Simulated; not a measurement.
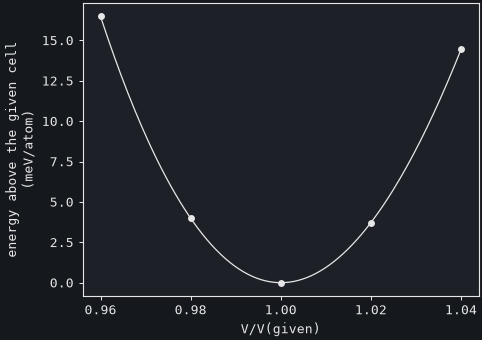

The figure shows the energy above the given cell against V/V(given).

Method: plane-wave density functional theory, PAW datasets, Gaussian smearing 0.05 eV: equation of state, the given zero-pressure cell scaled in volume with shape and atoms relaxed (as far as symmetry leaves them free). Level: r2SCAN with D4, no spin polarisation. The state reached is without moments.

### For which of these solids was it computed?
A. Hf₃N₂, R-3m (No. 166), 13.8 Å³/atom
B. SnF₄, I4/mmm (No. 139), 12.9 Å³/atom
C. InP, F-43m (No. 216), 25.5 Å³/atom

A, Hf₃N₂: energy above the given cell from 0.00 meV/atom to 16.48 meV/atom. The others give: InP, energy above the given cell from 0.00 meV/atom to 9.65 meV/atom; SnF₄, energy above the given cell from 0.00 meV/atom to 2.96 meV/atom.

For Hf₃N₂, limits of the calculation: no spin-orbit coupling, which matters for these elements.

For InP, limits of the calculation: no spin-orbit coupling, which matters for these elements.

For SnF₄, limits of the calculation: no spin-orbit coupling, which matters for these elements.

Time and hardware: 15 of the runs behind this (inputs of 2 to 5 atoms) took 1.6 to 63 s of wall time each (median 16 s), on 4 threads of Arm Neoverse V1. Launch command: `dft run input.yaml --threads 4 --pin off --max-ram 8192MiB --backend cpu --events-out ev --progress --plain --runs-dir out`. The hosts were shared, and the program was a development build.
